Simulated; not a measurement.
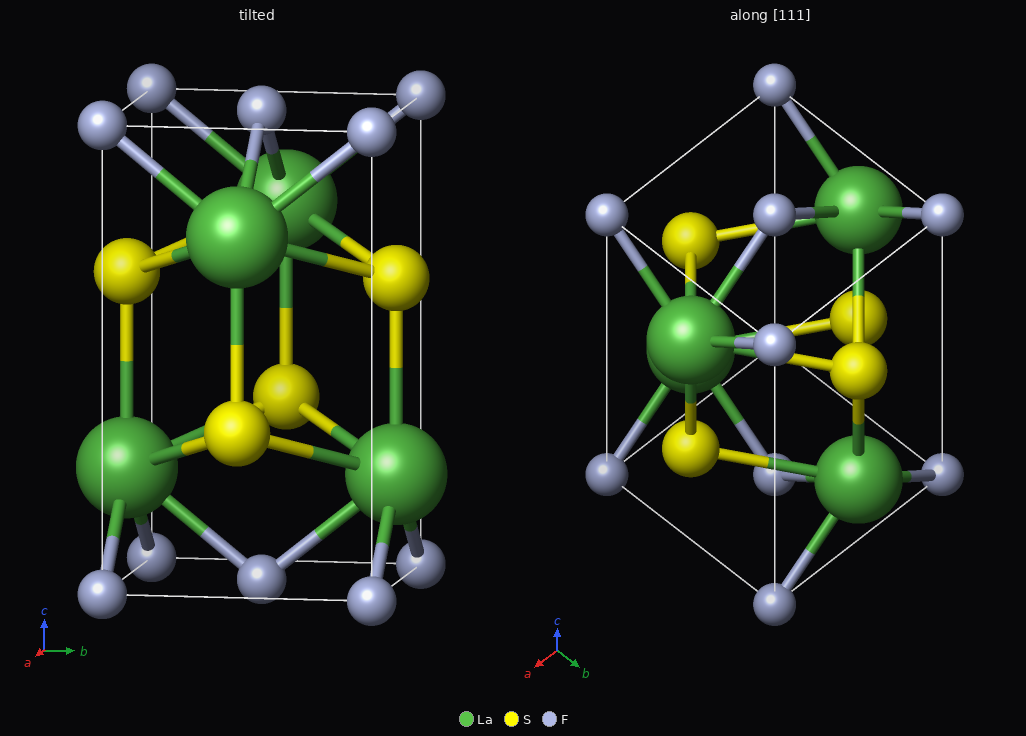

Ball-and-stick representation of a periodic structure, projected slightly off an axis and along [111]. Lines trace the edges of the conventional unit cell.

- This is LaSF.
- Its lattice is primitive tetragonal, its space group P4/nmm (No. 129).
- Among the common structure types it is PbFCl type.
- Atoms per cell: 6 (2 La, 2 S, 2 F).
- La bonds to five S and four F. S is coordinated by five La. The neighbours of F are four La in a distorted tetrahedral arrangement.
- The bonds build a three-dimensional framework.

Its origin is a structure as deposited in the Crystallography Open Database. The cell was then set to another volume. It was relaxed at fixed volume with DFT PBE, spin-orbit coupling, plane waves, PAW.

Cost: the PBE fixed-volume relaxation with spin-orbit coupling behind this took 36 s (wall time) on 4 threads of Intel Xeon Platinum 8259CL (Skylake/Cascade Lake). Shared host; development build.
